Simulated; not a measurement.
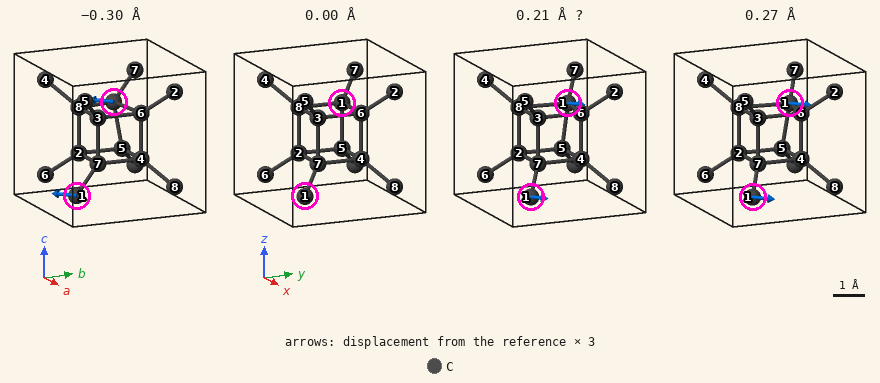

Energy scan for crystalline C (Im-3m), in which C1 (one in each cell of 8 atoms) is moved along Cartesian [1 1 0], all else fixed. A ball-and-stick model of the conventional cell (2 times the calculation's cell), seen slightly off an axis. The ringed atoms are those of the scanned coordinate. Blue arrows: displacements from the reference. Lengths and directions refer to the drawn axes.

The calculation used DFT LDA, scalar-relativistic, plane waves, PAW. (plane-wave cutoff 420 eV; k-point mesh 8 × 8 × 8; occupations gaussian; smearing width 0.05 eV; no spin polarisation). Energies (free energies at the smearing named) are counted from the relaxed crystal.

| displacement (Å) | energy change (meV/cell) |
| --- | --- |
| −0.30 | 1444 |
| −0.18 | 525 |
| −0.06 | 59 |
| 0.00 | 0 |
| 0.09 | 132 |
| 0.12 | 234 |
| 0.15 | 365 |
| 0.21 | ? |
| 0.24 | 930 |
| 0.27 | 1173 |

Question: Fill in the missing row.

Answer: A straight line between the two neighbours gives 742 meV/cell. A cubic through the four nearest rows (0.12, 0.15, 0.24, 0.27) gives, with Lagrange weights, (−0.2000)(234) + (0.5000)(365) + (1.0000)(930) + (−0.3000)(1173) = 714 meV/cell. The calculation gives 713 meV/cell, so the cubic is 1 meV/cell too high and the straight line 29 meV/cell too high, as the curve bends upwards here.

The whole profile:

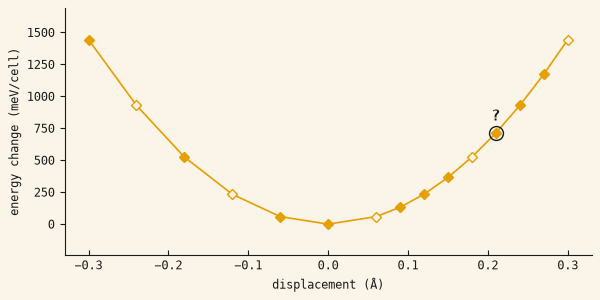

Cost: 10 of the runs behind this (LDA single point; inputs of 8 atoms) needed 3.5 to 23 s of wall time each (median 15 s), on 2 threads of Arm Neoverse V1 or Intel Xeon at 2.5 GHz (Skylake/Cascade Lake). Launch command: `dft run input.yaml --threads 2 --pin off --max-ram 5120MiB --backend cpu --events-out ev --progress --plain --runs-dir out`. The hosts were shared, so the times are rough. The program was a development build.
